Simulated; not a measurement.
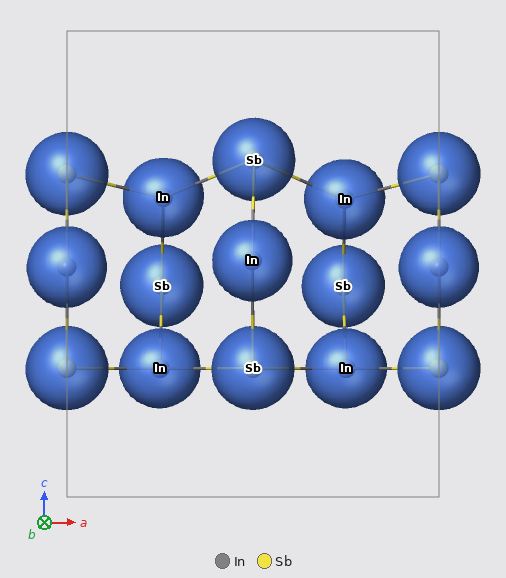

Figure. InSb (slab). Isosurface of the valence electron density at 0.5 e/Å³ (blue), seen along the b axis. Sticks mark near contacts.

Not relaxed (largest force component 1.0 eV/Å).

The calculation used DFT PBE+D3(BJ), scalar-relativistic, plane waves, PAW.

The density is the valence pseudo-density of a PAW calculation; it isn't the true density close to the nuclei.

```cif
data_structure
_symmetry_space_group_name_H-M 'P 1'
_symmetry_Int_Tables_number 1
_cell_length_a 9.2586
_cell_length_b 6.5469
_cell_length_c 24.9226
_cell_angle_alpha 90.000
_cell_angle_beta 90.000
_cell_angle_gamma 90.000
_cell_volume 1510.68
loop_
_atom_site_label
_atom_site_type_symbol
_atom_site_fract_x
_atom_site_fract_y
_atom_site_fract_z
_atom_site_occupancy
In1 In 0.25000 0.50000 0.32099 1
In2 In 0.75000 0.50000 0.32099 1
Sb1 Sb 0.50000 0.25000 0.32099 1
Sb2 Sb 0.00000 0.25000 0.32099 1
In3 In 0.49810 0.09249 0.42875 1
In4 In 0.99965 0.05703 0.42227 1
Sb3 Sb 0.74243 0.81863 0.40308 1
Sb4 Sb 0.25533 0.81457 0.40356 1
In5 In 0.74606 0.53116 0.48995 1
In6 In 0.25855 0.52956 0.49166 1
Sb5 Sb 0.99985 0.29695 0.51503 1
Sb6 Sb 0.50278 0.30490 0.52949 1
```

Which contacts does the surface bridge?

At this value the density breaks into separate islands; it holds about 75 % of the electrons treated as valence (semicore included). It bridges none of the near contacts. It is pinched off along the sampled In–Sb (2.79 Å), In–Sb (2.86 Å), In–Sb (2.91 Å) and In–Sb (2.96 Å) contacts. On the grid the lowest density along these lines, outside the cores, is 0.36 e/Å³ (In–Sb, 2.79 Å), 0.33 e/Å³ (In–Sb, 2.86 Å), 0.29 e/Å³ (In–Sb, 2.91 Å) and 0.28 e/Å³ (In–Sb, 2.96 Å).

Time and hardware: a run of the PBE+D3(BJ) single point behind this (12 atoms in its input) took 14 s (wall time) on 4 threads of AMD EPYC 7R43 (Zen 3), with a peak memory of 2.7 GiB. Command: `dft run input.yaml --threads 4 --pin off --max-ram 10240MiB --backend cpu --events-out ev --progress --plain --runs-dir out`. The host was shared, and the program was a development build.
